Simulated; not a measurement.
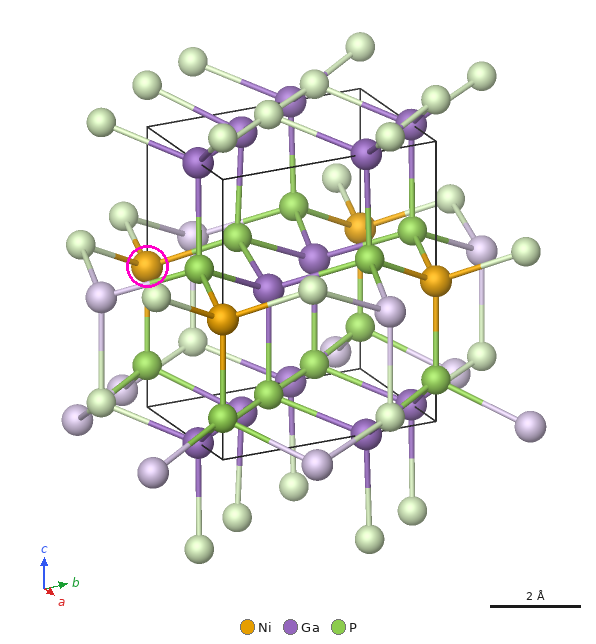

The image is a ball-and-stick drawing of a crystal, viewed slightly off an axis. One conventional unit cell is outlined, and atoms on its boundary appear in each equivalent place. Every bond is drawn to its end, so some atoms lie outside the box, in fainter colours.

Cell dimensions are a = 6.72 Å, b = 6.72 Å, c = 6.39 Å, α = 90.00°, β = 90.00°, γ = 120.00°.

> Formula?

Ga₅NiP₆. The cell holds 5 Ga, 1 Ni, 6 P, counting shared atoms by their share.

> Give the element and the coordination of the marked atom.

It is the only nickel atom in the cell, bonded to four P in a tetrahedral arrangement at about 2.2 Å.

> What space-group symmetry does the structure have?

P31m (No. 157).

> What kind of network do the bonds form?

The bonds build a three-dimensional framework.

It goes back to a structure listed in the Materials Project, repeated into a supercell with a point defect put in. The atoms were relaxed in a fixed cell with DFT PBE, scalar-relativistic, plane waves, PAW.

The PBE relaxation behind this (12 atoms in its input) took 12 s on 4 threads of Arm Neoverse V2, with a peak memory of 0.72 GiB. Launch command: `dft run input.yaml --threads 4 --pin off --max-ram 8192MiB --backend cpu --events-out ev --progress --plain --runs-dir out`. The host was shared, and the program was a development build.
